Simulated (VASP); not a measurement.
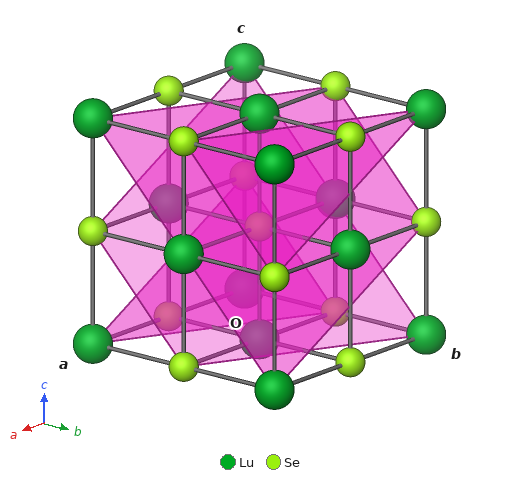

For LuSe, the end point of a relaxation with VASP, VASP Kohn-Sham DFT of a periodic cell, PBE with D2, VASP PAW PBE potentials, recommended, 4f in core: every member of one family of equally spaced planes, hx + ky + lz = a whole number, that cuts the unit cell is shaded (one member passes through the origin O, touching the cell only at an edge or corner). Symmetry computed with spglib at a tolerance of 0.002 Å; standard conventional cell.

a = 5.395 Å, b = 5.395 Å, c = 5.395 Å, α = 90.00°, β = 90.00°, γ = 90.00°.

### What are the Miller indices?

(1 2 2); the opposite sign names the same planes. The member next to the origin meets the axes a at 1, b at 1/2, c at 1/2.

### What is the spacing?

d = 1.798 Å.

### Which atoms of the cell lie in these planes (within 0.03 Å)?

2 of the 4 Lu, 2 of the 4 Se.

### The space group is Fm-3m, No. 225. How many reflections hkl are equivalent to this one (itself included), and does it occur?

24 reflections are equivalent in the Laue class m-3m. The reflection is systematically absent, by the centring.

Time and hardware: the PBE+D2 cell relaxation behind this (8 atoms in its input) took 4.4 min of wall time on one MPI rank of AMD EPYC 9R45 (Zen 5). The host was shared, so the time is rough.
